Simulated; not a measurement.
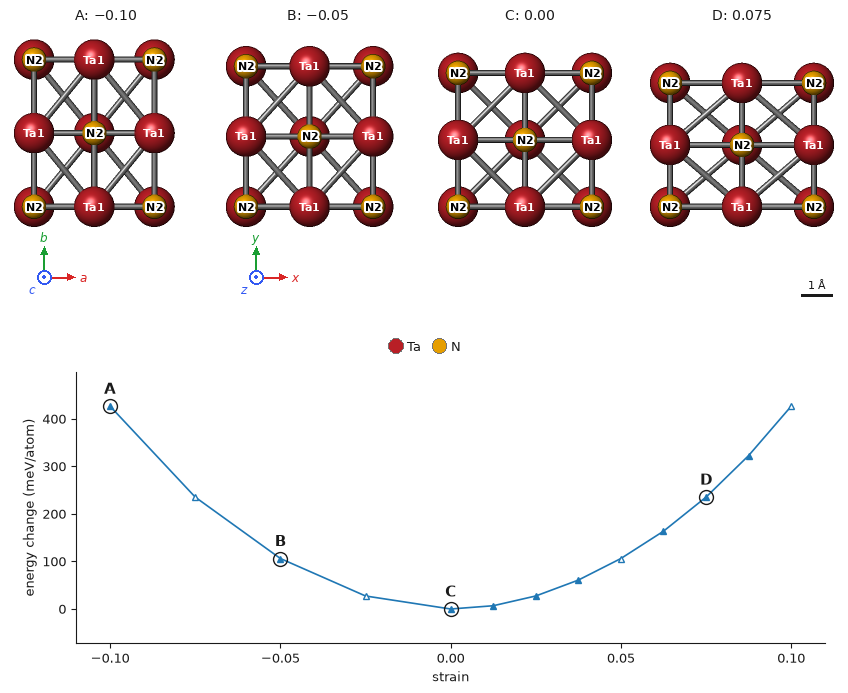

A scan of crystalline TaN (Fm-3m): the cell is strained along x and oppositely along y, with the atoms kept at their fractional coordinates. x, y and z are the Cartesian axes of the input. The lettered frames are marked on the plot. Hollow markers are points alike by symmetry, not computed again. The picture is a ball-and-stick view of the conventional cell (4 times the calculation's cell), seen along the c axis. Lengths and directions refer to the drawn axes.

Method: DFT PBEsol, scalar-relativistic, plane waves, PAW. Settings: plane-wave cutoff 420 eV; k-point mesh 18 × 18 × 18; occupations gaussian; smearing width 0.15 eV; no spin polarisation. Energies (free energies at the smearing named) are counted from the cell as listed in its source, which wasn't relaxed.

### Describe the profile.

Of the computed points the lowest is at the strain 0.00, 0 meV/atom. The end points stand at 427 meV/atom (−0.10) and 427 meV/atom (0.10). The unrelaxed reference is under a pressure of 4.4 GPa. The distortion takes the space group from Fm-3m to Fmmm. At the strain −0.10 the cell of the drawing goes a 4.358 → 3.922 Å, b 4.358 → 4.794 Å.

Time and hardware: 9 of the runs behind this (PBEsol single point; inputs of 2 atoms) took 3.1 to 17 s of wall time each (median 12 s), on one thread of Intel Xeon Platinum 8488C (Sapphire Rapids). The hosts were shared with other jobs. The program was a development build.
